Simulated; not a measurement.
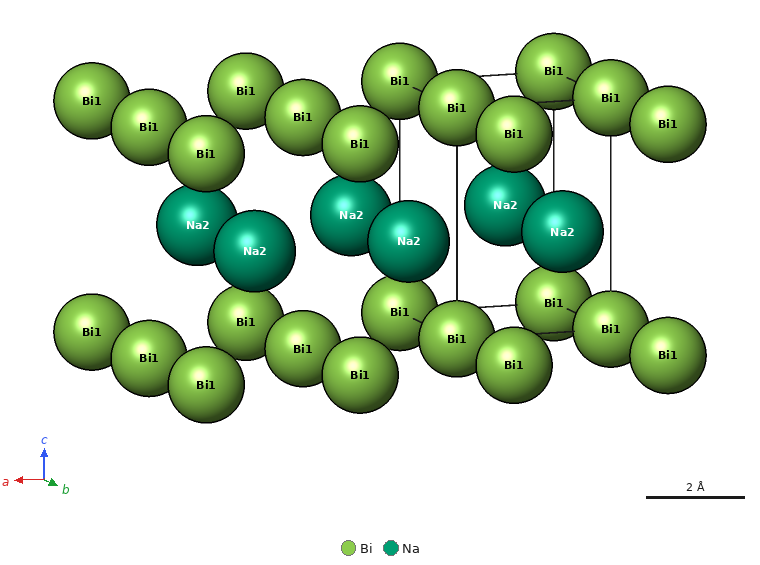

Figure 1. The structure as given in the input (spheres-only view of the cell of the calculation, repeated 3 × 2 × 1, seen at an oblique angle; atoms are numbered from 1 in the order of the input).

## NaBi: a changed input and its effect

System: NaBi (P4/mmm, 2 atoms in the cell).
Method of run A: Kohn-Sham DFT of a periodic cell, rPW86-PBE, built-in PAW, no spin polarisation.

The structure derives from a Materials Project entry. Text and figures count atoms from 1; the logs count them from 0 in places.

### Input file, run A
```yaml
crystal:
  lattice:
    - [3.3591817133, 0.0, 0.0]
    - [0.0, 3.3591817133, 0.0]
    - [0.0, 0.0, 4.8013584128]
  atoms:
    - { symbol: Bi, position: [0.0, 0.0, 0.0] }
    - { symbol: Na, position: [0.5, 0.5, 0.5] }
hamiltonian:
  xc: { exchange: rpw86, correlation: pbe }
  pseudopotentials: { kind: paw }
kpoints:
  mp_grid: { grid: [8, 8, 6] }
scf:
  occupations: { method: fermi_dirac, width: 0.05 }
output:
  forces: true
  stress: true
  eigenvalues: true
```

Command:
```bash
dft run input.yaml --threads 2 --pin off --max-ram 5120MiB --backend cpu --events-out ev --progress --plain --runs-dir out
```

Hardware: 2 threads of INTEL XEON PLATINUM @ 2.30GHz (Emerald Rapids), 24 GiB of memory available, shared host.

### Output, shortened to warnings, some set-up lines, iterations and results (run A)
```
Basis set: ecut = 420 eV, 1057 PW (Γ), exchange–correlation on 48×48×72 points (8 copies of the dense FFT grid, shifted against one another)
Symmetry: 16 space group operations
k-points: 60 of 384
Initial density: superposition of atomic densities (neutral atoms: chi_scale 0, normalization atom), corrected by the library's trained network
[...]
SCF iter   1: F=—  HF=-13978.032906 eV  |F-HF|=—  |Δ(HF+E_count)|=         —  Δρ=5.16e-3  dr2=1.96e-2  ethr=1.77e-3  ⟨swp⟩=5.8  Hψ=4802  notcnv=0
SCF iter   2: F=—  HF=-13978.027545 eV  |F-HF|=—  |Δ(HF+E_count)|=   5.36e-3  Δρ=2.94e-3  dr2=8.99e-3  ethr=8.16e-5  ⟨swp⟩=1.3  Hψ=1474  notcnv=0
SCF iter   3: F=—  HF=-13978.024613 eV  |F-HF|=—  |Δ(HF+E_count)|=   2.93e-3  Δρ=7.87e-4  dr2=1.01e-3  ethr=3.74e-5  ⟨swp⟩=2.6  Hψ=1519  notcnv=0
SCF iter   4: F=—  HF=-13978.024335 eV  |F-HF|=—  |Δ(HF+E_count)|=   2.77e-4  Δρ=4.53e-4  dr2=1.63e-4  ethr=4.23e-6  ⟨swp⟩=2.1  Hψ=1572  notcnv=0
SCF iter   5: F=—  HF=-13978.024279 eV  |F-HF|=—  |Δ(HF+E_count)|=   5.66e-5  Δρ=1.70e-4  dr2=2.93e-5  ethr=6.81e-7  ⟨swp⟩=2.0  Hψ=1582  notcnv=0
SCF iter   6: F=—  HF=-13978.024299 eV  |F-HF|=—  |Δ(HF+E_count)|=   1.97e-5  Δρ=6.94e-5  dr2=2.45e-6  ethr=1.22e-7  ⟨swp⟩=2.0  Hψ=1134  notcnv=0
SCF iter   7: F=—  HF=-13978.024299 eV  |F-HF|=—  |Δ(HF+E_count)|=   6.96e-7  Δρ=2.09e-5  dr2=2.22e-7  ethr=1.02e-8  ⟨swp⟩=2.0  Hψ=1434  notcnv=0
SCF iter   8: F=-13978.024299 eV  HF=-13978.024299 eV  |F-HF|=7.41e-9  |Δ(HF+E_count)|=   7.72e-8  Δρ=3.43e-6  dr2=7.98e-9  ethr=4.17e-10  ⟨swp⟩=6.4  Hψ=4398  notcnv=0
SCF 1 converged in 8 iterations: F = -13978.024299 eV  dr2 = 7.98e-9
SCF converged after 8 iterations
Free energy (F): -13978.024299 eV
Harris-Foulkes:  -13978.024299 eV  (|F-HF|=7.41e-9)
Internal energy: -13978.017394 eV  (E = F + TS)
E sigma→0 (E₀):  -13978.020847 eV
Entropy (-TS):   -0.006905 eV (-3.453 meV/atom)
Fermi energy:    8.338705 eV
--- Per-component energies (eV) ---
  E_band       = -307.225504
  E_kinetic    = 425.153235
  E_local      = -2724.754222  (includes V_loc(G=0)·N_el)
  E_nonlocal   = 664.265752
  E_hartree    = 923.095914
  E_xc         = -193.040248
  E_vxc        = -196.230429  (∫ρ·V_xc dr)
  E_paw        = -11017.967276  (= ΣΔE_a)
  E_vpaw       = -321.852078  (= ΣTr[D̂ρ^β])
  E_aug_tail   = -0.000496  (compensation charges beyond the density's cutoff)
  E_ewald      = -2054.866623
  E_core_change = 0.096569  (= ΣΔE_core)
  E_smearing   = -0.006905  (= −TS)
  E_closure    = -0.000000  (closes the sum)
  Σ components = -13978.024299   (vs F -13978.024299, Δ=0.00e0)
--- Forces (eV/Å), atoms counted from 1 ---
  atom   1  Bi     0.00000000     0.00000000     0.00000000
  atom   2  Na     0.00000000     0.00000000     0.00000000
  max |Σ_I F_I| component: 5.05e-29 eV/Å
--- Stress (GPa, compression-positive) ---
        4.705443       0.000000       0.000000
        0.000000       4.705443       0.000000
        0.000000       0.000000       2.913095
  P = ⅓ Tr σ = 4.1080 GPa (41.080 kbar)
```

For run B the input was changed thus:
```diff
-  xc: { exchange: rpw86, correlation: pbe }
-  pseudopotentials: { kind: paw }
+  xc: pbe
+  pseudopotentials: { kind: nc }
```

Predict how the results change.

The total energies belong to different models, so their difference says nothing on which is more stable or more accurate. The pressure goes from 4.11 to 2.40 GPa. The SCF takes 7 iterations against 8. The default cutoff goes from 420 to 1197.3 eV with the change. The plane waves at Γ go from 1057 to 5135. The two runs start from different initial densities, which also moves the count.

### Output, shortened to warnings, some set-up lines, iterations and results (run B)
```
Basis set: ecut = 1197.300995 eV, 5135 PW (Γ), exchange–correlation on 80×80×120 points (8 copies of the dense FFT grid, shifted against one another)
Symmetry: 16 space group operations
k-points: 60 of 384
Initial density: superposition of atomic densities (chi_scale 0.1, normalization cell, long waves kept (reshape's long-wave potential 0.00 eV rms))
[...]
SCF iter   1: F=—  HF=-3805.010485 eV  |F-HF|=—  |Δ(HF+E_count)|=         —  Δρ=5.31e-2  dr2=1.70e0  ethr=3.10e-3  ⟨swp⟩=9.7  Hψ=7632  notcnv=0
SCF iter   2: F=—  HF=-3804.276395 eV  |F-HF|=—  |Δ(HF+E_count)|=   7.34e-1  Δρ=1.11e-2  dr2=4.80e-2  ethr=3.10e-3  ⟨swp⟩=5.7  Hψ=3268  notcnv=0  defer=6
SCF iter   3: F=—  HF=-3804.264164 eV  |F-HF|=—  |Δ(HF+E_count)|=   1.22e-2  Δρ=5.48e-3  dr2=7.76e-3  ethr=2.00e-4  ⟨swp⟩=5.5  Hψ=2807  notcnv=0  defer=3
SCF iter   4: F=—  HF=-3804.265244 eV  |F-HF|=—  |Δ(HF+E_count)|=   1.08e-3  Δρ=1.06e-3  dr2=3.50e-4  ethr=3.23e-5  ⟨swp⟩=3.9  Hψ=2088  notcnv=0  defer=3
SCF iter   5: F=—  HF=-3804.265327 eV  |F-HF|=—  |Δ(HF+E_count)|=   8.25e-5  Δρ=1.07e-4  dr2=5.23e-6  ethr=1.46e-6  ⟨swp⟩=4.2  Hψ=2101  notcnv=0  defer=3
SCF iter   6: F=—  HF=-3804.264914 eV  |F-HF|=—  |Δ(HF+E_count)|=   4.13e-4  Δρ=3.46e-5  dr2=3.09e-7  ethr=2.18e-8  ⟨swp⟩=4.2  Hψ=2171  notcnv=0  defer=3
SCF iter   7: F=-3804.264914 eV  HF=-3804.264914 eV  |F-HF|=4.63e-9  |Δ(HF+E_count)|=   1.45e-7  Δρ=4.09e-6  dr2=7.42e-9  ethr=4.17e-10  ⟨swp⟩=13.7  Hψ=6601  notcnv=0
SCF 1 converged in 7 iterations: F = -3804.264914 eV  dr2 = 7.42e-9
SCF converged after 7 iterations
Free energy (F): -3804.264914 eV
Harris-Foulkes:  -3804.264914 eV  (|F-HF|=4.63e-9)
Internal energy: -3804.258157 eV  (E = F + TS)
E sigma→0 (E₀):  -3804.261536 eV
Entropy (-TS):   -0.006757 eV (-3.378 meV/atom)
Fermi energy:    8.248231 eV
--- Per-component energies (eV) ---
  E_band       = -307.754190
  E_kinetic    = 1877.264591
  E_local      = -2621.868919  (includes V_loc(G=0)·N_el)
  E_nonlocal   = -817.754601
  E_hartree    = 926.408349
  E_xc         = -1113.440954
  E_vxc        = -598.213729  (∫ρ·V_xc dr)
  E_ewald      = -2054.866623
  E_smearing   = -0.006757  (= −TS)
  E_closure    = 0.000000  (closes the sum)
  Σ components = -3804.264914   (vs F -3804.264914, Δ=0.00e0)
--- Forces (eV/Å), atoms counted from 1 ---
  atom   1  Bi     0.00000000     0.00000000     0.00000000
  atom   2  Na     0.00000000    -0.00000000     0.00000000
  max |Σ_I F_I| component: 2.27e-28 eV/Å
--- Stress (GPa, compression-positive) ---
        2.638985       0.000000       0.000000
        0.000000       2.638985       0.000000
        0.000000       0.000000       1.910650
  P = ⅓ Tr σ = 2.3962 GPa (23.962 kbar)
```

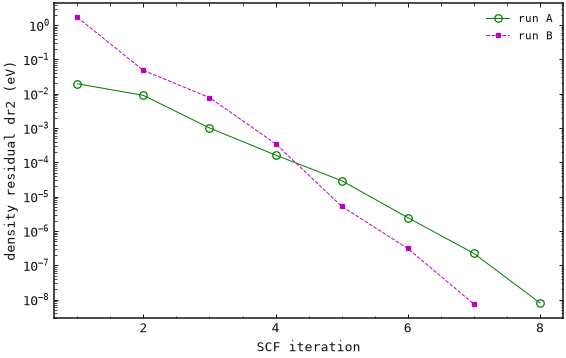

Figure 2. Convergence of the two runs: density residual dr2 against the SCF iteration. Run A takes 8 iterations in all, and run B takes 7.

### The two runs side by side

| quantity | run A | run B |
| --- | --- | --- |
| outcome | converged | converged |
| free energy per atom (eV) | −6989.0121 | −1902.1325 |
| energy per atom, smearing taken to zero (eV) | −6989.0104 | −1902.1308 |
| gap on the mesh (eV) | 0.00 | 0.00 |
| pressure (GPa) | 4.11 | 2.40 |
| largest force (eV/Å) | 0.000 | 0.000 |
| SCF iterations | 8 | 7 |
| irreducible k-points | 60 | 60 |
| plane waves at Γ | 1057 | 5135 |
| wall time (shared host) | 0.9 s | 3 s |

For both runs: Spin–orbit coupling is left out, which matters for Bi. For run A: Points of doubt noted for this run: forces on files of another functional.
